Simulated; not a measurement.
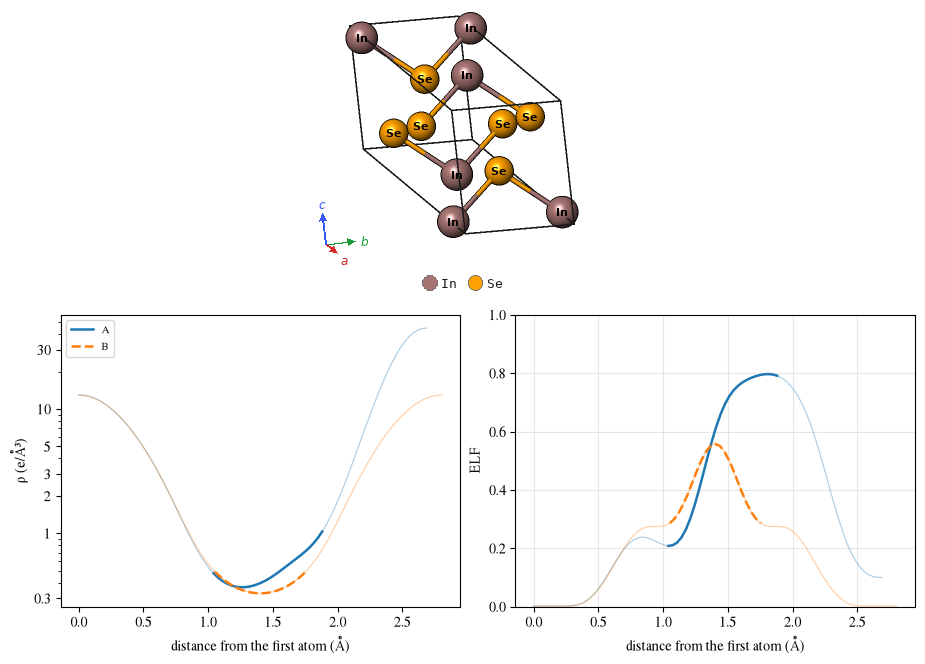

Figure. InSe. Valence charge density (pseudo) and ELF along straight lines between neighbouring atoms. Thin, pale parts lie inside the atomic spheres. The structure is drawn too.

Space group C2/m.

Theory: DFT PBEsol, scalar-relativistic, plane waves, PAW.

The density is the valence pseudo-density of a PAW calculation; it isn't the true density close to the nuclei.

Which curve belongs to which contact (In–In and In–Se)? The first atom named is at distance zero.

Answer. Curve A: In–Se (2.69 Å): the density is about 0.38 e/Å³ at the midpoint; the ELF is about 0.50 at the midpoint. Curve B: In–In (2.81 Å): the density is about 0.33 e/Å³ at the midpoint; the ELF reaches about 0.55 near the midpoint.

The PBEsol single point behind this (4 atoms in its input) needed 2.6 min on one thread of Intel Xeon Platinum 8375C (Ice Lake), with a peak memory of 1.7 GiB. The host was shared, so the time is rough. The program was a development build.
